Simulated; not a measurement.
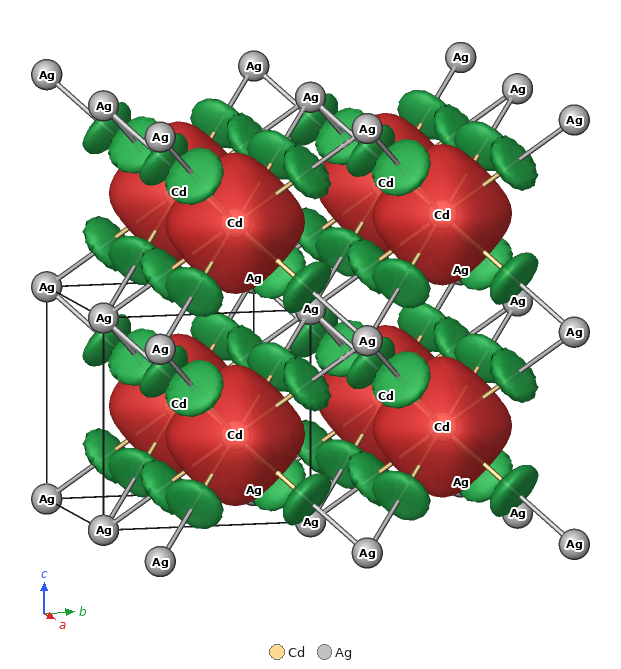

Figure 1: CdAg. Density of the crystal less the densities of its Ag sublattice and of the rest (Cd), each computed alone with the atoms in place (the rest without spin, the Ag sublattice without): green surfaces at +0.02 and red ones at −0.02 e/Å³, in the conventional cell, repeated, seen slightly off an axis (the regions close to the nuclei are left out). Cores are masked to 0.9 Å (Cd) and 0.9 Å (Ag).

Space group Pm-3m; the calculation finds a residual pressure of about 4 GPa at this fixed cell.

All numbers below come from an electronic-structure code, DFT PBE, scalar-relativistic, plane waves, PAW.

In a PAW calculation such maps are meaningful between the atoms, not at the nuclei.

```yaml
crystal:
  lattice:
    - [3.33000, 0.00000, 0.00000]
    - [0.00000, 3.33000, 0.00000]
    - [0.00000, 0.00000, 3.33000]
  atoms:
    - { symbol: Cd, position: [0.50000, 0.50000, 0.50000] }
    - { symbol: Ag, position: [0.00000, 0.00000, 0.00000] }
```

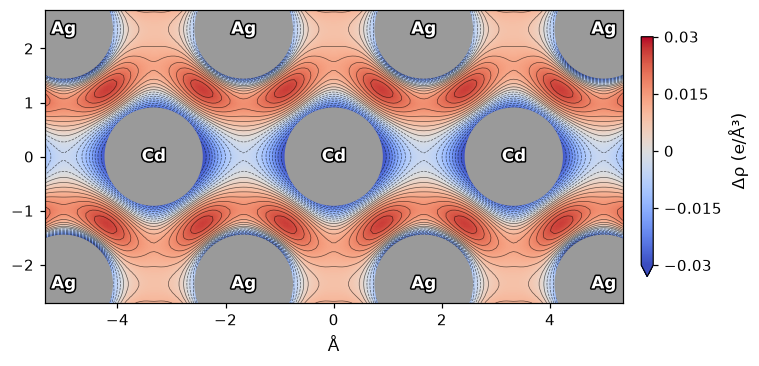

Second picture: a map on the (011̄) plane of the conventional cell, with grey discs over the atomic cores.

> Which way does charge flow, and where does it go?

Over the whole cell, outside the masked cores, the largest gain, 0.03 e/Å³, lies 1.3 Å from a silver nucleus and 1.6 Å from a cadmium one, and the largest loss lies at the edge of the masked core of Cd.
- About 0.3 e is rearranged for each Ag atom.
- By Bader's partition Ag carries −0.24 e, so little net charge passes. Among metals such charges hang on how the charge between the atoms is shared out.

> What is E(crystal) − E(Ag sublattice) − E(rest) for each Ag atom?

E(crystal) − E(Ag sublattice) − E(rest) is −1.4 eV for each Ag atom (negative: bound). The references are the frozen sublattices, not the elements, so this isn't a formation energy. A moment in a sublattice run without spin would make it less negative.

Time and hardware: 3 timed runs behind this took 4.8 to 15 s of wall time each, on one thread of Arm Neoverse N1. Launch command: `dft run input.yaml --threads 1 --pin off --max-ram 2560MiB --backend cpu --events-out ev --progress --plain --runs-dir out`. The hosts were shared with other jobs. The program was a development build.
